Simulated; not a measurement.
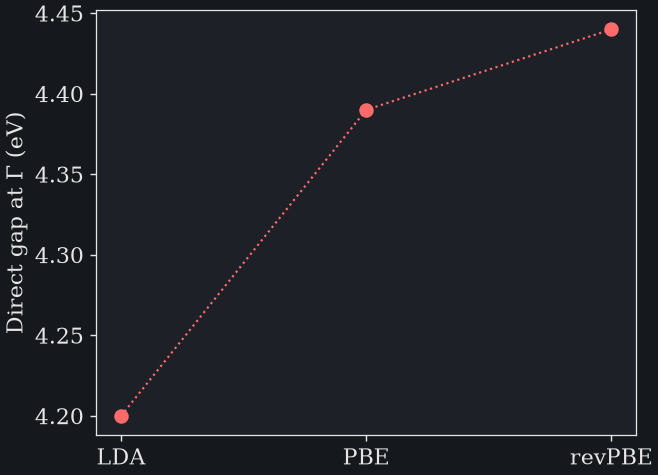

Direct gap at Γ, by several methods on one cell of fluorite-type HfO₂, space group Fm-3m, 3 atoms in the primitive cell; cubic a = 5.115 Å. All runs are with spin-orbit coupling and carry no moments. The smallest gap is indirect or lies off these points.

| method | program | Γ (eV) |
| --- | --- | --- |
| LDA | unnamed code | 4.20 |
| PBE | unnamed code | 4.39 |
| revPBE | unnamed code | 4.44 |

Q: One method is left out: r2SCAN. Predict its row. It was run as: r2SCAN with D3(BJ)-ATM dispersion, built-in PAW, 9×9×9 k mesh, 500 eV cutoff, fixed occupations.

A: A meta-GGA of this kind opens the gap over the LDA and GGA values shown, the highest of which is 4.44 eV (revPBE) at Γ. r2SCAN gives 4.93 eV at Γ, which is +0.54 eV from PBE at Γ.

Q: How do the methods rank at Γ?

A: From low to high: LDA 4.20, PBE 4.39, revPBE 4.44, r2SCAN 4.93 eV.

Settings. LDA: built-in PAW, 9×9×9 k mesh, 420 eV cutoff, Fermi-Dirac smearing of 0.05 eV. PBE: built-in PAW, 9×9×9 k mesh, 420 eV cutoff, Fermi-Dirac smearing of 0.05 eV. revPBE: built-in PAW, 9×9×9 k mesh, 420 eV cutoff, cold smearing of 0.01 eV.

These are four of the 8 methods that were run on this cell. LDA, GGA and most meta-GGA functionals understate gaps. The usual form of HfO2 is monoclinic (baddeleyite). LDA, revPBE and r2SCAN: the PAW data sets were made with another functional. Over all k points computed the smallest gap is 3.62 eV in LDA (mesh alone), 3.72 eV in PBE, 3.91 eV in revPBE (mesh alone) and 4.32 eV in r2SCAN (mesh alone), and a mesh with an odd division can miss a smaller one.

Run times: 4 timed runs behind this (inputs of 3 atoms) took 3.9 to 29 s of wall time each, on 2 threads of various AMD EPYC and Arm Neoverse processors. Among them: LDA single point with spin-orbit coupling, 3.9 s; revPBE single point with spin-orbit coupling, 8.7 s; PBE band structure with spin-orbit coupling, 21 s. The times give a sense of scale, and aren't a controlled comparison. The hosts were shared with other jobs. The program was a development build.
